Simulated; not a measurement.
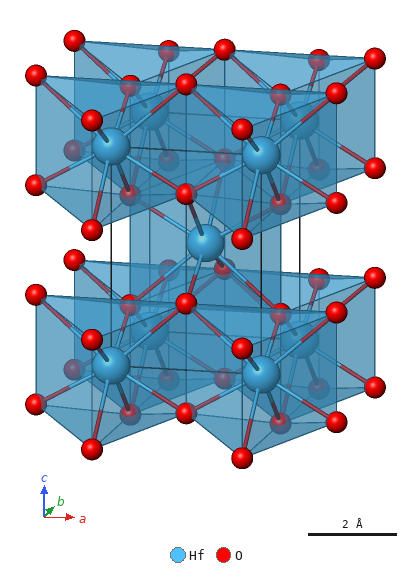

Starting structure of a crystal of HfO2 (set up in P4_2/nmc). Style: polyhedral. Shown: the cell of the calculation, slightly off an axis.

Method: DFT r2SCAN, scalar-relativistic, plane waves, PAW.

The input:
```yaml
crystal:
  lattice:
    - [3.55801933, 0.0, 0.0]
    - [0.0, 3.55801933, 0.0]
    - [0.0, 0.0, 5.17186121]
  atoms:
    - { symbol: Hf, position: [0.5, 0.5, 0.5] }
    - { symbol: Hf, position: [0.0, 0.0, 0.0] }
    - { symbol: O, position: [0.0, 0.5, 0.69720788] }
    - { symbol: O, position: [0.5, 0.0, 0.80279212] }
    - { symbol: O, position: [0.5, 0.0, 0.30279212] }
    - { symbol: O, position: [0.0, 0.5, 0.19720788] }
basis:
  ecutwfc: 500
kpoints:
  mp_grid: { grid: [6, 6, 6] }
hamiltonian:
  xc: r2scan
scf:
  occupations: { method: gaussian, width: 0.02 }
output:
  forces: true
  stress: true
  eigenvalues: true
  write_density: true
  write_potential: true
  elf: true
  volumetric_format: npy
relax:
  adjacent_minimum: "off"
  f_tol: 0.005
  max_steps: 80
  cell: { stress_tol: 0.05 }
```

Launched with:
```bash
dft run input.yaml --threads 1 --pin off --max-ram 2560MiB --backend cpu --events-out ev --progress --plain --runs-dir out
```

What does the optimiser find from here?

The largest moves relative to the cell, 0.005 Å, are those of O3, O4, O5 and O6. O4 goes along +c. Hf stays in place. The volume changes by +1.7 %, with a = b 3.558 → 3.577 Å (+0.5 %), c 5.172 → 5.203 Å (+0.6 %). Among the contacts that change: Hf1–O4 2.370 → 2.387 Å, Hf1–O3 2.051 → 2.059 Å. The space group stays P4_2/nmc (No. 137). The energy falls by 13.0 meV per cell of the calculation in 5 accepted moves (6 points after the start). Largest force component: 0.063 eV/Å at the start, under 0.0001 eV/Å at the end. The pressure goes from 4.12 to −0.01 GPa. The SCF was repeated once at an unchanged geometry on a basis and grid sized afresh for the cell, which shifted the energy by 0.6 meV per cell of the calculation at most.

History of the run:

```
step  E − E(0), meV/atom  largest force component, eV/Å  pressure, GPa  volume, Å³/atom                      note
   0                0.00                         0.0634           4.12           10.912                          
   1               -1.96                         0.0187          -0.81           11.125                          
   2               -2.07                         0.0113          -0.05           11.092                          
   3               -2.07                         0.0021          -0.02           11.096                          
   4               -2.07                         0.0019           0.06           11.090                          
   5               -2.07                         0.0001           0.00           11.094                          
   6               -2.17                         0.0000          -0.01           11.094  same geometry, new basis
```

A run of the r2SCAN cell relaxation behind this (6 atoms in its input) took 32 s on one thread of AMD EPYC 9R45 (Zen 5), with a peak memory of 0.62 GiB. The host was shared with other jobs. The program was a development build.
